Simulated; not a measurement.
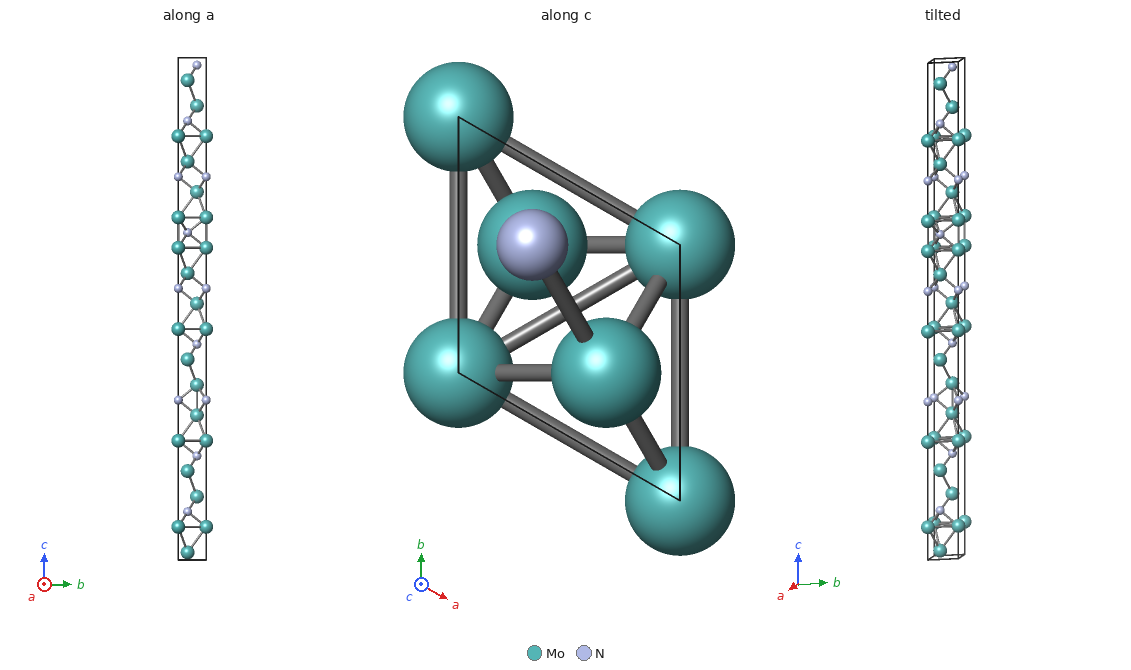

The structure above is drawn in ball-and-stick style and viewed along the a axis, along the c axis and slightly off an axis. One conventional unit cell is framed, with atoms on its boundary repeated. Cell: a = 2.881 Å, b = 2.881 Å, c = 44.918 Å, α = 90.00°, β = 90.00°, γ = 120.00°.

Explain the picture.

It has the composition Mo2N. Its lattice is rhombohedral (trigonal R), its space group R3m (No. 160). Content of the cell: 18 Mo, 9 N (Z = 9). The numbers of neighbours within bonding distance are Mo 12 to 13 (mean 12.3) and N 6. Not all metal-metal contacts are counted.

The structure was taken from a structure listed in the Materials Project. The cell was then strained or its atoms displaced on purpose. An electronic-structure calculation with the program was run on it.

At this level of theory the run's own cell isn't at rest (force components up to 0.9 eV/Å), so its distances can differ from those at equilibrium, the more so the softer the solid.

Cost: the r2SCAN single point behind this (9 atoms in its input) took 74 s of wall time on 2 threads of Intel Xeon 6975P-C (Granite Rapids), with a peak memory of 1.7 GiB. The host was shared with other jobs. The program was a development build.
